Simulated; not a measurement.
**A series of single points on Hg**

System: Hg (1 atom in the cell).
Method: Kohn-Sham DFT of a periodic cell, LDA, all-electron LAPW, scalar-relativistic, spin-polarised.

The 7 runs differ only in the geometry, by an even scaling of the cell at fixed fractional positions. The structure derives from a Materials Project entry.

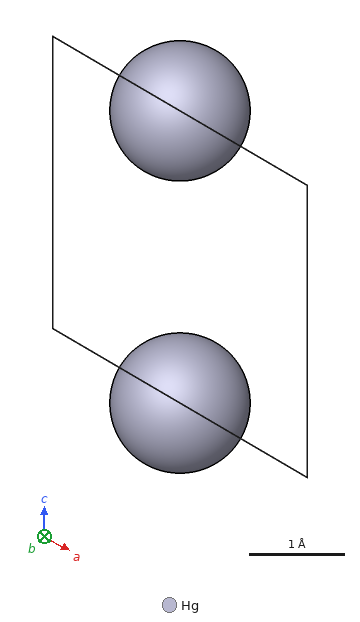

Figure 1. The structure of run 4 (spheres-only view of the cell of the calculation, along the b axis; atoms are numbered from 1 in the order of the input).

**Input of run 4**
```yaml
crystal:
  lattice:
    - [-1.8767364354, 1.8767364354, 1.916844855]
    - [1.8767364354, -1.8767364354, 1.916844855]
    - [1.8767364354, 1.8767364354, -1.916844855]
  atoms:
    - { symbol: Hg, position: [0.5, 0.5, 0.0], spin: 0.5 }
kpoints:
  mp_grid: { grid: [10, 10, 10] }
scf:
  occupations: { method: gaussian, width: 0.15 }
hamiltonian:
  xc: lda
  pseudopotentials: { kind: all_electron, lapw: { basis_error: 0.001 } }
magnetization:
  spin_polarized: true
output:
  forces: true
  stress: true
  eigenvalues: true
```

Command:
```bash
dft run input.yaml --threads 1 --pin off --max-ram 2560MiB --backend cpu --events-out ev --progress --plain --runs-dir out
```

Lattice vectors (Å) and fractional positions of run 4:
```
  -1.876736    1.876736    1.916845
   1.876736   -1.876736    1.916845
   1.876736    1.876736   -1.916845
Hg  0.500000  0.500000  0.000000
```

Run 6 differs from it as follows:
```diff
-    - [-1.8767364354, 1.8767364354, 1.916844855]
-    - [1.8767364354, -1.8767364354, 1.916844855]
-    - [1.8767364354, 1.8767364354, -1.916844855]
+    - [-1.901433168, 1.901433168, 1.9420693905]
+    - [1.901433168, -1.901433168, 1.9420693905]
+    - [1.901433168, 1.901433168, -1.9420693905]
```

**Results, with one run withheld**

```csv
run,volume per atom (Å³),"free energy per atom, from the lowest run given (meV)",pressure (GPa)
1,25.385,0.00,−3.64
2,25.925,12.84,−3.95
3,26.465,26.58,−4.18
4,27.006,40.99,−4.36
5,27.546,55.93,−4.50
6,28.086,?,?
7,28.626,87.13,−4.73
```

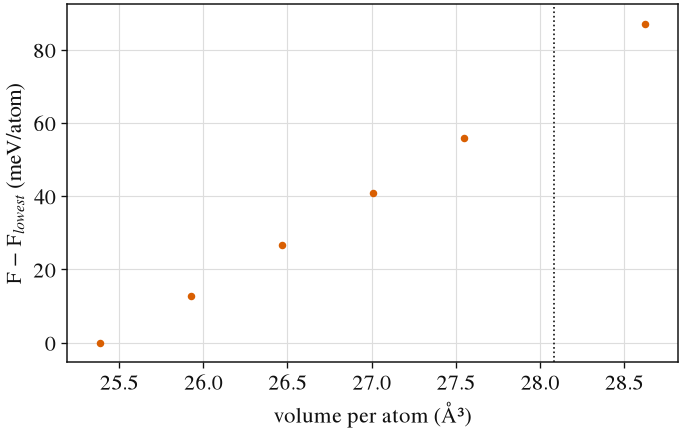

Figure 2. Free energy per atom of the runs given; the dotted line marks run 6.

Estimate the energy of run 6 from the others.

A cubic polynomial in V^(−2/3) (the Birch–Murnaghan form), fitted to the 6 runs given, misses them by at most 0.02 meV per atom. With x = V^(−2/3) − 0.11169 Å⁻², it reads F = 35.161 − 9635.4 x + 2.4341e+05 x² + 1.9399e+06 x³ (meV per atom). At run 6 it gives 71.35 meV per atom, and the run itself gives 71.34. The slope of the fit gives a pressure −dF/dV of −4.63 GPa there, and the run prints −4.63 GPa. The fit has no minimum inside this range.

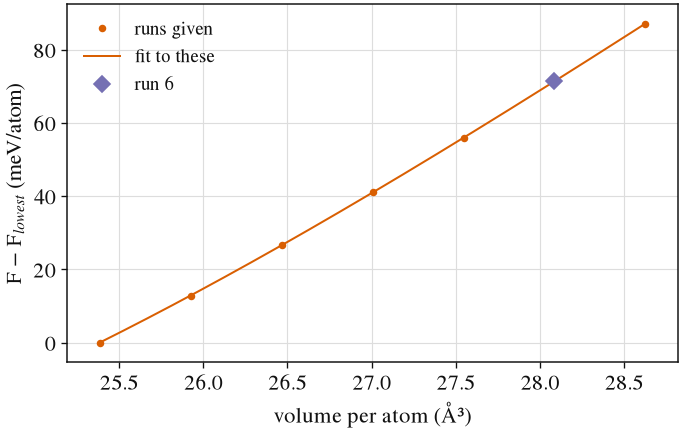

Figure 3. The fit and the withheld run.

**Output, shortened to warnings, some set-up lines, iterations and results (run 6)**
```
WARN: the starting moments were not kept: the SCF closed with an absolute magnetisation of 6.2e-7 μB, where they sum to 0.5 μB in size (1 site). That is at most 0.1 of that sum. Measured as dr2_m measures the in/out step, that magnetisation stands 3.0e-15 eV from none, at or under the dr2_threshold of 1.0e-7 eV: it is no larger than a step whose dr2_m would equal this threshold. The system may …
Basis set: ecut = 179.05320419449657 eV, 141 PW (Γ), exchange–correlation at level 2
Symmetry: 16 space group operations
k-points: 102 of 1000
Initial density: superposition of atomic densities (chi_scale 0.1, normalization cell)
[...]
SCF iter   1: F=—  HF=-533538.877445 eV  |F-HF|=—  |Δ(HF+E_count)|=         —  Δρ=1.18e-2 (↑1.18e-2 ↓9.13e-3)  dr2=7.37e-3  dr2_m=2.67e-2  M=0.009 μB ∫|m|=0.012 μB  β_m=0.30  …
SCF iter   2: F=—  HF=-533538.865445 eV  |F-HF|=—  |Δ(HF+E_count)|=   1.20e-2  Δρ=8.24e-3 (↑8.24e-3 ↓6.51e-3)  dr2=3.40e-3  dr2_m=1.33e-2  M=0.005 μB ∫|m|=0.009 μB  β_m=0.30  …
SCF iter   3: F=—  HF=-533538.868412 eV  |F-HF|=—  |Δ(HF+E_count)|=   2.97e-3  Δρ=5.60e-3 (↑5.60e-3 ↓4.70e-3)  dr2=1.02e-3  dr2_m=6.63e-3  M=0.004 μB ∫|m|=0.006 μB  β_m=0.30  …
SCF iter   4: F=—  HF=-533538.871668 eV  |F-HF|=—  |Δ(HF+E_count)|=   3.26e-3  Δρ=3.69e-3 (↑3.69e-3 ↓3.48e-3)  dr2=6.65e-5  dr2_m=3.30e-3  M=0.002 μB ∫|m|=0.005 μB  β_m=0.30  …
SCF iter   5: F=—  HF=-533538.873526 eV  |F-HF|=—  |Δ(HF+E_count)|=   1.86e-3  Δρ=2.55e-3 (↑2.55e-3 ↓2.50e-3)  dr2=3.02e-6  dr2_m=1.64e-3  M=0.002 μB ∫|m|=0.003 μB  β_m=0.30  …
SCF iter   6: F=—  HF=-533538.874458 eV  |F-HF|=—  |Δ(HF+E_count)|=   9.32e-4  Δρ=1.79e-3 (↑1.79e-3 ↓1.77e-3)  dr2=7.47e-7  dr2_m=8.15e-4  M=0.001 μB ∫|m|=0.002 μB  β_m=0.30  …
SCF iter   7: F=—  HF=-533538.874921 eV  |F-HF|=—  |Δ(HF+E_count)|=   4.63e-4  Δρ=1.26e-3 (↑1.26e-3 ↓1.25e-3)  dr2=3.75e-10  dr2_m=4.05e-4  M=0.001 μB ∫|m|=0.002 μB  β_m=0.30 …
SCF iter   8: F=—  HF=-533538.875151 eV  |F-HF|=—  |Δ(HF+E_count)|=   2.31e-4  Δρ=8.85e-4 (↑8.85e-4 ↓8.85e-4)  dr2=1.90e-10  dr2_m=2.02e-4  M=0.001 μB ∫|m|=0.001 μB  β_m=0.65 …
SCF iter   9: F=—  HF=-533538.875380 eV  |F-HF|=—  |Δ(HF+E_count)|=   2.29e-4  Δρ=3.00e-6 (↑3.00e-6 ↓2.98e-6)  dr2=3.49e-13  dr2_m=2.30e-9  M=-0.000 μB ∫|m|=0.000 μB  …
SCF iter  10: F=—  HF=-533538.875380 eV  |F-HF|=—  |Δ(HF+E_count)|=   2.93e-8  Δρ=8.40e-7 (↑8.40e-7 ↓8.20e-7)  dr2=2.27e-13  dr2_m=1.77e-10  M=-0.000 μB ∫|m|=0.000 μB  …
SCF iter  11: F=-533538.875380 eV  HF=-533538.875380 eV  |F-HF|=1.16e-10  |Δ(HF+E_count)|=   2.21e-9  Δρ=4.16e-8 (↑3.47e-8 ↓4.16e-8)  dr2=6.32e-13  dr2_m=2.18e-13  M=-0.000 …
SCF 1 converged in 11 iterations: F = -533538.875380 eV  dr2 = 6.32e-13
WARN: the starting moments were not kept: the SCF closed with an absolute magnetisation of 6.2e-7 μB, where they sum to 0.5 μB in size (1 site). That is at most 0.1 of that sum. Measured as dr2_m measures the in/out step, that magnetisation stands 3.0e-15 eV from none, at or under the dr2_threshold …
SCF converged after 11 iterations
Magnetization: -0.0000 μB (17.0000 up, 17.0000 down)
Absolute magnetization: 0.0000 μB (∫|ρ↑−ρ↓|)
Spin contamination: 0.0000 ħ² per cell (⟨S²⟩ above its minimum at these occupations)
Per-site moments (μB) at R_I (Å): [(-5.6992810471001576e-8, 1.658503042984626)]
Free energy (F): -533538.875380 eV
Harris-Foulkes:  -533538.875380 eV  (|F-HF|=1.16e-10)
Internal energy: -533538.873623 eV  (E = F + TS)
E sigma→0 (E₀):  -533538.874501 eV
Entropy (-TS):   -0.001757 eV (-1.757 meV/atom)
Fermi energy:    13.749103 eV
--- Per-component energies (eV) ---
  E_band       = -1497.572640
  E_kinetic    = 610225.101256
  E_xc         = -9841.156655
  E_electrostatic = -1133922.818224  (all electrons and nuclei)
  E_smearing   = -0.001757  (= −TS)
  E_closure    = 0.000000  (closes the sum)
  E_atoms      = -533538.035559  (free atoms, spherical and without spin; not in F)
  Σ components = -533538.875380   (vs F -533538.875380, Δ=0.00e0)
[...]
```

The program warns: starting moments were lost or changed. Spin–orbit coupling is left out, which matters for Hg.

Timing: 7 timed runs behind this (LDA single point) took 14 to 31 s of wall time each (median 29 s), on one thread of Intel Xeon 6975P-C (Granite Rapids). The hosts were shared, so the times are rough. The program was a development build.
